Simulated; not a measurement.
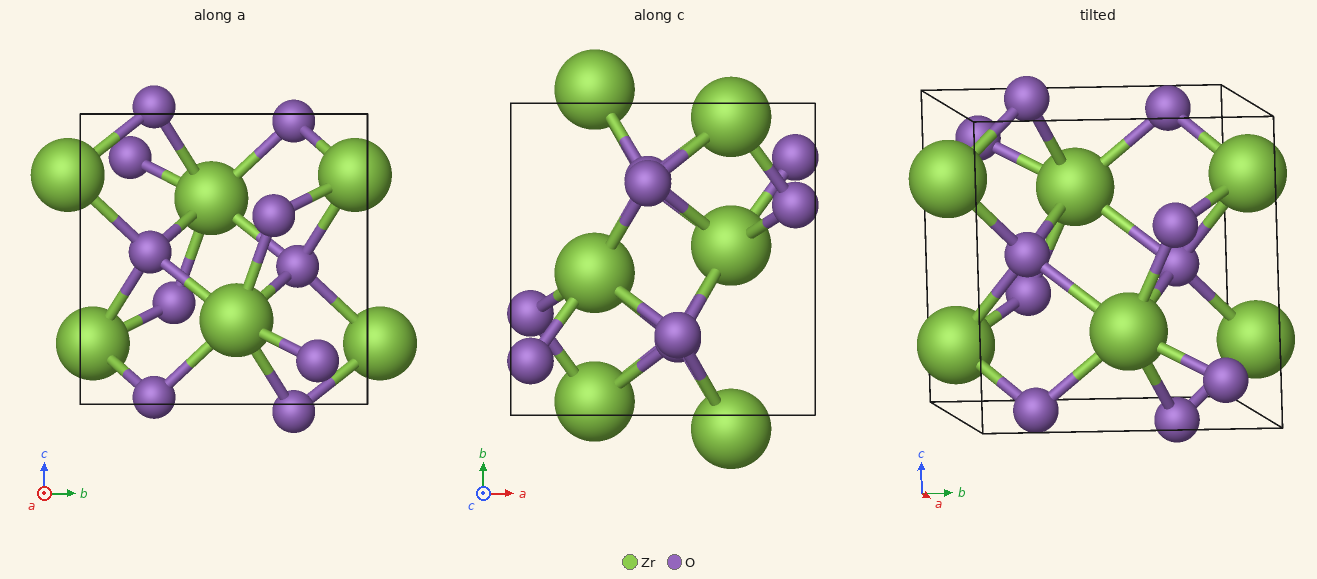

We look at a ball-and-stick model of the crystal along the a axis, along the c axis and slightly off an axis. The parallelepiped is the conventional unit cell.

Cell parameters: a = 5.190 Å, b = 5.242 Å, c = 5.378 Å, α = 90.00°, β = 99.68°, γ = 90.00°.

A stick is drawn for O–Zr up to 2.66 Å (cut-off distances).

### Work out the formula from the picture.

ZrO2. The cell holds 4 Zr, 8 O, counting shared atoms by their share.

### Space group?

P2_1/c (No. 14), with Zr on 4e, O on 4e and O on 4e.

### Does the bonding give isolated units, chains, sheets or a framework?

The bonds build a three-dimensional framework.

Provenance: a structure listed in the Materials Project. Earlier steps of the study, as a rule a relaxation of our own, may have changed the cell and positions, so they can lie some per cent off the listed ones. An electronic-structure calculation with the program was run on it.

The run behind this (12 atoms in its input) took 17 s of wall time on 8 threads of Arm Neoverse V1, with a peak memory of 0.83 GiB. The host was shared, so the time is rough. The program was a development build.
